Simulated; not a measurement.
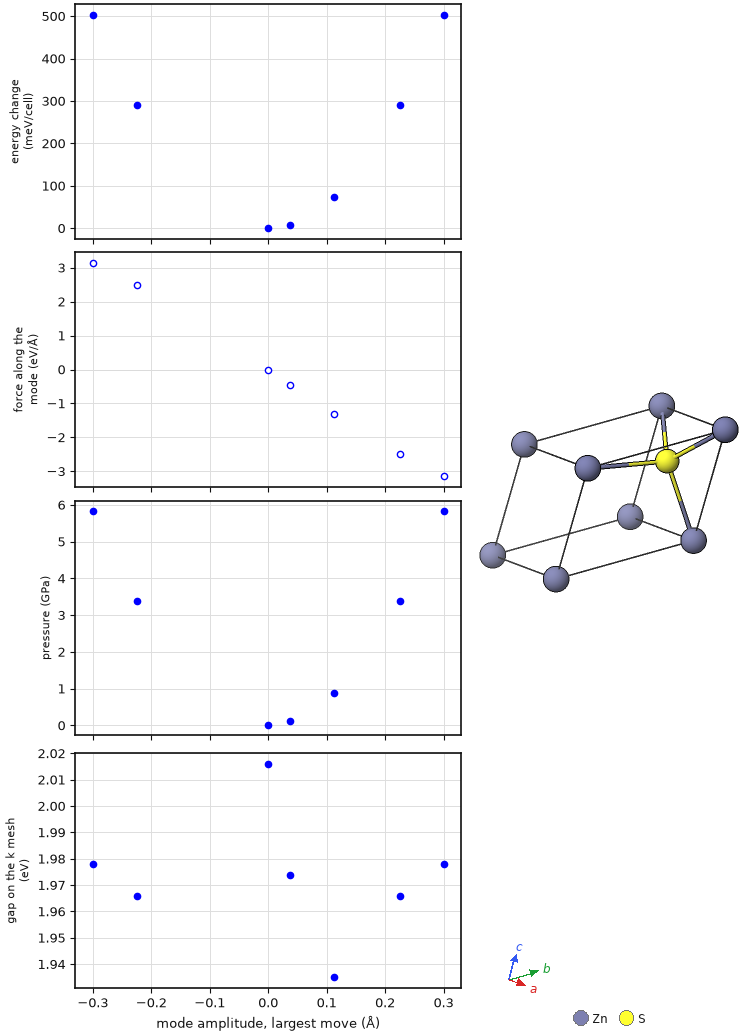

The figure shows the energy change, force along the mode, pressure and gap on the k mesh against mode amplitude for ZnS, space group F-43m (No. 216). The cell is drawn beside the plot.

Structure:
```
CELL_PARAMETERS angstrom
0.00000 2.72156 2.72156
2.72156 0.00000 2.72156
2.72156 2.72156 0.00000
ATOMIC_POSITIONS crystal
Zn 0.00000 0.00000 0.00000
S 0.75000 0.75000 0.75000
```

Displacement pattern for amplitude 1 (x, y, z for each atom, in the order of the cell):
```tsv
atom	x	y	z
Zn1	0.00	-0.49	0.00
S2	0.00	1.00	0.00
```

How it was computed, with an electronic-structure code: a normal mode of the cell frozen into a crystal at growing amplitude, by plane-wave density functional theory with PAW datasets, free energies less that of the undisturbed cell, pressure positive in compression; scalar-relativistic. Level: PBE, no spin polarisation.

wave cutoff 420 eV; k mesh 8×8×8; occupations Gaussian; smearing width 0.05 eV; k shift (0, 0, 0) (mesh steps); start relaxed.

The points at mode amplitude −0.225, −0.075, 0.15 and 0.3 follow from computed ones by symmetry.

The points at mode amplitude −0.1500 Å, −0.0750 Å, 0.0750 Å, 0.1500 Å, 0.1875 Å and 0.2625 Å are left out of the plot. What values does the calculation give there?

```csv
"mode amplitude, largest move (Å)",energy change (meV/cell),force along the mode (eV/Å),pressure (GPa),gap on the k mesh (eV)
-0.1500,131.8,1.73,1.554,1.938
-0.0750,33.3,0.89,0.407,1.947
0.0750,33.3,-0.89,0.407,1.947
0.1500,131.8,-1.73,1.554,1.938
0.1875,204.1,-2.13,2.394,1.955
0.2625,391.0,-2.84,4.546,1.967
```

Timing: 9 of the runs behind this (PBE single point; inputs of 2 atoms) took 0.44 to 1.1 s of wall time each (median 0.79 s), on 2 threads of AMD EPYC 9R45 (Zen 5). Launch command: `dft run input.yaml --threads 2 --pin off --max-ram 5120MiB --backend cpu --events-out ev --progress --plain --runs-dir out`. The hosts were shared, and the program was a development build.
